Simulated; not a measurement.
# Energy of AlN along a shift of atoms along one path

System: AlN (P2₁/c, 8 atoms in the cell).
Method: DFT LDA, scalar-relativistic, plane waves, PAW, PAW set soft_1, no spin polarisation.

The 5 runs differ only in the geometry, by a shift of atoms along one path in a fixed cell. The shift s is measured from run 3: Al3 moves along the Cartesian direction (1.00, 0.00, 0.00), and Al1, Al2, Al4, N5, N6, N7 and N8 with it in fixed proportion. The structure derives from a Materials Project entry.

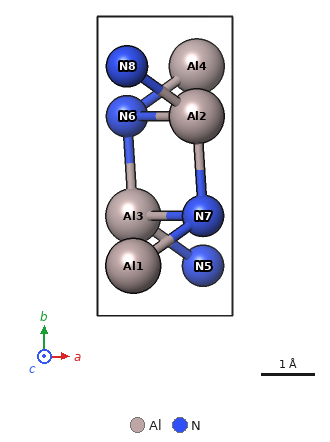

Figure 1. The structure of run 3 (ball-and-stick view of the cell of the calculation, set on other vectors, along the c axis; atoms are numbered from 1 in the order of the input). An atom can appear more than once, as a periodic image.

## Input of run 3
```yaml
crystal:
  lattice:
    - [-3.2758593877, 0.0, 0.0]
    - [0.0, 0.0, -4.1006874301]
    - [0.0, -5.6739548979, 0.0]
  atoms:
    - { symbol: Al, position: [0.5342505543, 0.2694113795, 0.1666666667] }
    - { symbol: Al, position: [0.9657494457, 0.2305886205, 0.6666666667] }
    - { symbol: Al, position: [1.0342505543, 0.7694113795, 0.3333333333] }
    - { symbol: Al, position: [0.4657494457, 0.7305886205, 0.8333333333] }
    - { symbol: "N", position: [0.5333279876, 0.7515167338, 0.1666666667] }
    - { symbol: "N", position: [0.9666720124, 0.7484832662, 0.6666666667] }
    - { symbol: "N", position: [1.0333279876, 0.2515167338, 0.3333333333] }
    - { symbol: "N", position: [0.4666720124, 0.2484832662, 0.8333333333] }
basis:
  ecutwfc: 520.0
kpoints:
  mp_grid: { grid: [8, 6, 4] }
hamiltonian:
  xc: lda
  pseudopotentials: { kind: paw, paw: { folder: soft_1 } }
scf:
  occupations: { method: gaussian, width: 0.05 }
output:
  forces: true
  stress: true
  eigenvalues: true
```

Command:
```bash
dft run input.yaml --threads 2 --pin off --max-ram 4096MiB --backend cpu --events-out ev --progress --plain --runs-dir out
```

Lattice vectors (Å) and fractional positions of run 3:
```
  -3.275859    0.000000    0.000000
   0.000000    0.000000   -4.100687
   0.000000   -5.673955    0.000000
Al  0.534251  0.269411  0.166667
Al  0.965749  0.230589  0.666667
Al  1.034251  0.769411  0.333333
Al  0.465749  0.730589  0.833333
N   0.533328  0.751517  0.166667
N   0.966672  0.748483  0.666667
N   1.033328  0.251517  0.333333
N   0.466672  0.248483  0.833333
```

Run 2 differs from it as follows:
```diff
-    - { symbol: Al, position: [0.5342505543, 0.2694113795, 0.1666666667] }
-    - { symbol: Al, position: [0.9657494457, 0.2305886205, 0.6666666667] }
-    - { symbol: Al, position: [1.0342505543, 0.7694113795, 0.3333333333] }
-    - { symbol: Al, position: [0.4657494457, 0.7305886205, 0.8333333333] }
-    - { symbol: "N", position: [0.5333279876, 0.7515167338, 0.1666666667] }
-    - { symbol: "N", position: [0.9666720124, 0.7484832662, 0.6666666667] }
-    - { symbol: "N", position: [1.0333279876, 0.2515167338, 0.3333333333] }
-    - { symbol: "N", position: [0.4666720124, 0.2484832662, 0.8333333333] }
+    - { symbol: Al, position: [0.5456674058, 0.2694113795, 0.1666666667] }
+    - { symbol: Al, position: [0.9543325942, 0.2305886205, 0.6666666667] }
+    - { symbol: Al, position: [1.0456674058, 0.7694113795, 0.3333333333] }
+    - { symbol: Al, position: [0.4543325942, 0.7305886205, 0.8333333333] }
+    - { symbol: "N", position: [0.5444373168, 0.7515167338, 0.1666666667] }
+    - { symbol: "N", position: [0.9555626832, 0.7484832662, 0.6666666667] }
+    - { symbol: "N", position: [1.0444373168, 0.2515167338, 0.3333333333] }
+    - { symbol: "N", position: [0.4555626832, 0.2484832662, 0.8333333333] }
```

## Results, with one run withheld

```tsv
run	shift s of Al3 (Å)	free energy per atom, from the lowest run given (meV)	pressure (GPa)	gap on the mesh (eV)	force along the path (eV/Å)
1	−0.0748	36.95	−1.31	3.50	3.378
2	−0.0374	?	?	?	?
3	0.0000	12.07	−0.08	3.57	1.959
4	0.0374	4.49	0.33	3.60	1.287
5	0.0748	0.00	0.58	3.61	0.638
```

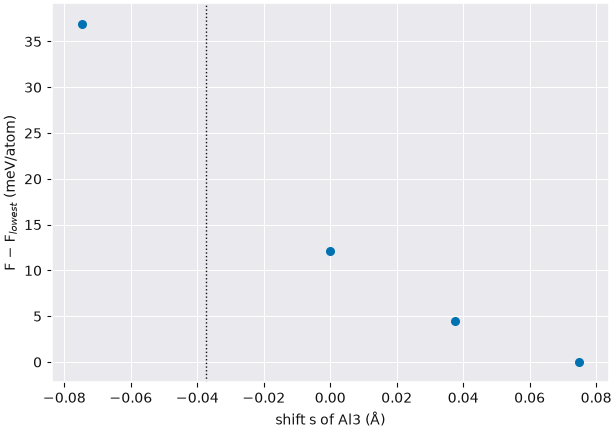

Figure 2. Free energy per atom of the runs given; the dotted line marks run 2.

Estimate the energy of run 2 from the others.

A quadratic polynomial in the coordinate, fitted to the 4 runs given, misses them by at most 0.03 meV per atom. With x = s − 0.0094, it reads F = 9.8747 − 225.43 x + 1141.1 x² (meV per atom). At run 2 it gives 22.92 meV per atom, and the run itself gives 22.85. The slope of the fit gives a force −dF/ds of 2.658 eV/Å along the path (summed over the atoms that move), and the printed forces give 2.657 eV/Å. The fit has no minimum inside this range. The gap on the mesh goes, without turning, from 3.50 eV in run 1 to 3.61 eV in run 5; run 2 has 3.54 eV. These are gaps of this functional on this mesh, which can miss the band edges; they aren't the measured gap.

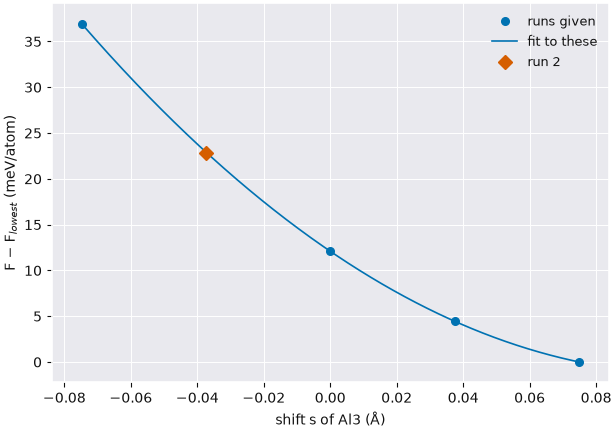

Figure 3. The fit and the withheld run.

## Output, shortened to warnings, some set-up lines, iterations and results (run 2)
```
Warning: [file] the record states the generating functional pbe (its physics header spells it `PBE`), which answers neither for hamiltonian.xc's functional nor for the lda family's — results may be inconsistent (PPs are generated against a specific XC)
Warning: [file] the record states the generating functional pbe (its physics header spells it `PBE`), which answers neither for hamiltonian.xc's functional nor for the lda family's — results may be inconsistent (PPs are generated against a specific XC)
Basis set: ecut = 520 eV, 2055 PW (Γ)
Symmetry: 4 space group operations
k-points: 78 of 192
Initial density: superposition of atomic densities (chi_scale 0.1, normalization cell, long waves kept (reshape's long-wave potential 0.00 eV rms))
[...]
SCF iter   1: F=—  HF=-3564.307354 eV  |F-HF|=—  |Δ(HF+E_count)|=         —  Δρ=1.37e-1  dr2=1.73e1  ethr=3.10e-3  ⟨swp⟩=7.1  Hψ=9989  notcnv=0  defer=2
SCF iter   2: F=—  HF=-3558.701765 eV  |F-HF|=—  |Δ(HF+E_count)|=    5.61e0  Δρ=3.44e-2  dr2=6.23e-1  ethr=3.10e-3  ⟨swp⟩=3.1  Hψ=4438  notcnv=0  defer=287
SCF iter   3: F=—  HF=-3558.457700 eV  |F-HF|=—  |Δ(HF+E_count)|=   2.44e-1  Δρ=1.30e-2  dr2=7.41e-2  ethr=1.95e-3  ⟨swp⟩=1.0  Hψ=2007  notcnv=0  defer=287
SCF iter   4: F=—  HF=-3558.426909 eV  |F-HF|=—  |Δ(HF+E_count)|=   3.08e-2  Δρ=5.29e-4  dr2=1.35e-4  ethr=2.32e-4  ⟨swp⟩=2.4  Hψ=2231  notcnv=0  defer=289
SCF iter   5: F=—  HF=-3558.426917 eV  |F-HF|=—  |Δ(HF+E_count)|=   7.70e-6  Δρ=6.07e-5  dr2=1.45e-6  ethr=4.22e-7  ⟨swp⟩=2.0  Hψ=2800  notcnv=0  defer=211
SCF iter   6: F=—  HF=-3558.426916 eV  |F-HF|=—  |Δ(HF+E_count)|=   6.92e-7  Δρ=1.17e-5  dr2=6.57e-8  ethr=3.13e-10  ⟨swp⟩=11.9  Hψ=9971  notcnv=0
SCF iter   7: F=-3558.426916 eV  HF=-3558.426916 eV  |F-HF|=1.28e-9  |Δ(HF+E_count)|=   2.27e-8  Δρ=1.68e-6  dr2=1.81e-9  ethr=2.05e-10  ⟨swp⟩=2.0  Hψ=5984  notcnv=0
SCF 1 converged in 7 iterations: F = -3558.426916 eV  dr2 = 1.81e-9
SCF converged after 7 iterations
Free energy (F): -3558.426916 eV
Harris-Foulkes:  -3558.426916 eV  (|F-HF|=1.28e-9)
Internal energy: -3558.426916 eV  (E = F + TS)
E sigma→0 (E₀):  -3558.426916 eV
Fermi energy:    10.910552 eV
--- Per-component energies (eV) ---
  E_band       = 85.951766
  E_kinetic    = 634.303069
  E_local      = -796.996785  (includes V_loc(G=0)·N_el)
  E_nonlocal   = 184.519895
  E_hartree    = 298.385468
  E_xc         = -395.109773
  E_vxc        = -430.907373  (∫ρ·V_xc dr)
  E_paw        = -2257.946929  (= ΣΔE_a)
  E_vpaw       = -101.738205  (= ΣTr[D̂ρ^β])
  E_aug_tail   = -0.000155  (compensation charges beyond the density's cutoff)
  E_ewald      = -1226.124748
  E_core_change = 0.543042  (= ΣΔE_core)
  E_smearing   = -0.000000  (= −TS)
  E_closure    = -0.000000  (closes the sum)
  Σ components = -3558.426916   (vs F -3558.426916, Δ=0.00e0)
--- Forces (eV/Å), atoms counted from 1 ---
  atom   1  Al     0.42977341     0.12184736     0.60994642
  atom   2  Al    -0.42977341     0.12184736    -0.60994642
  atom   3  Al     0.42977341    -0.12184736     0.60994642
  atom   4  Al    -0.42977341    -0.12184736    -0.60994642
  atom   5  N      0.24087139     0.26055330     0.00091877
  atom   6  N     -0.24087139     0.26055330    -0.00091877
  atom   7  N      0.24087139    -0.26055330     0.00091877
  atom   8  N     -0.24087139    -0.26055330    -0.00091877
  max |Σ_I F_I| component: 2.22e-16 eV/Å
--- Stress (GPa, compression-positive) ---
       -1.907661       0.000000      -0.694749
        0.000000      -0.794947       0.000000
       -0.694750       0.000000       0.810450
  P = ⅓ Tr σ = -0.6307 GPa (-6.307 kbar)
```

Warnings of the run: the PAW datasets were made with another functional.

Time and hardware: 5 timed runs behind this (LDA single point; inputs of 8 atoms) took 12 s of wall time each, on 2 threads of Arm Neoverse N1. The hosts were shared with other jobs. The program was a development build.
